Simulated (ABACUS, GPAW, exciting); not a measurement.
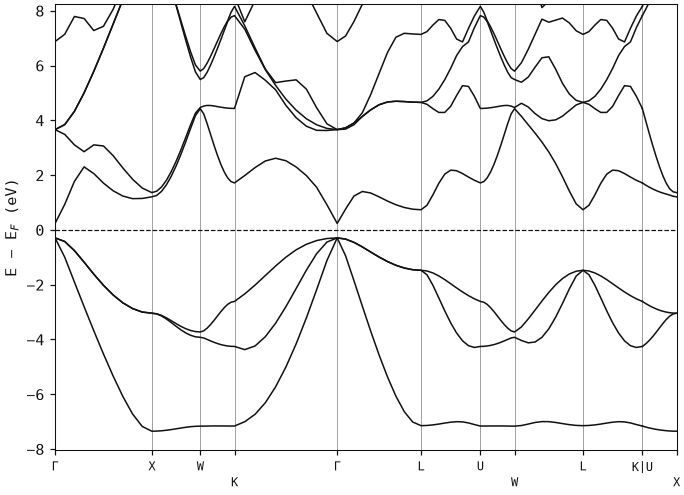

Band structure. Energies are counted from the Fermi level.

Which system does the plot belong to?
A. zincblende GaAs, space group F-43m (No. 216), 2 atoms in the primitive cell (cubic a = 5.654 Å); M06-L
B. rocksalt ScAs, space group Fm-3m, 2 atoms in the primitive cell (cubic a = 5.464 Å); PBE+SOC
C. zincblende ZnS, space group F-43m, 2 atoms in the primitive cell (cubic a = 5.296 Å); PBE

A. The bands leave a gap. The gap along this path is 0.53 eV and direct: both edges lie at Γ. Three bands meet at the valence-band top at Γ: it is triply degenerate (spin aside). The top valence band spans 3.4 eV and the lowest conduction band 4.2 eV. A face-centred cubic lattice: the path Γ–X–W–K–Γ–L–U–W–L–K|U–X runs through the special points of its Brillouin zone.

Level of theory: M06-L, SG15 ONCV 1.2 PBE, no spin polarisation, no spin-orbit coupling, 1320 eV cutoff, Fermi-Dirac smearing of 0.05 eV; code ABACUS.

The density is read from an earlier self-consistent run, whose mesh may be coarse. The potentials were made for another functional. Spin-orbit coupling is left out, which matters for As.
